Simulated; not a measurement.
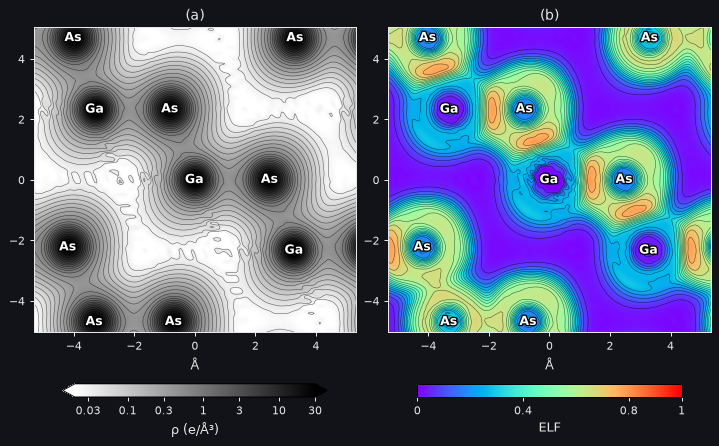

The picture shows: Ga₁₅As₁₇ (cell with a defect). (a) valence charge density (pseudo); (b) ELF on the (100) plane of the calculation cell.

Method: DFT PBE, scalar-relativistic, plane waves, PAW.

The density is the valence pseudo-density of a PAW calculation; it isn't the true density close to the nuclei.

### Describe what can be read from this map.

Atoms in the plane: As and Ga.
Ga–As (2.48 Å): the density is about 0.46 e/Å³ at the midpoint; the ELF peaks at about 0.80 between the atoms: a covalent bond.
As–As (2.62 Å): ρ is about 0.42 e/Å³ halfway; the ELF peaks at about 0.70 between the atoms.
The density dies away to nearly zero in the voids.
The features right at Ga lie inside the PAW spheres, where the map follows smoothed inner orbitals and isn't to be read closely.

A run of the PBE relaxation behind this (32 atoms in its input) needed 75 s of wall time on 8 threads of Intel Xeon Platinum 8259CL (Skylake/Cascade Lake), with a peak memory of 3.9 GiB. The host was shared with other jobs. The program was a development build.
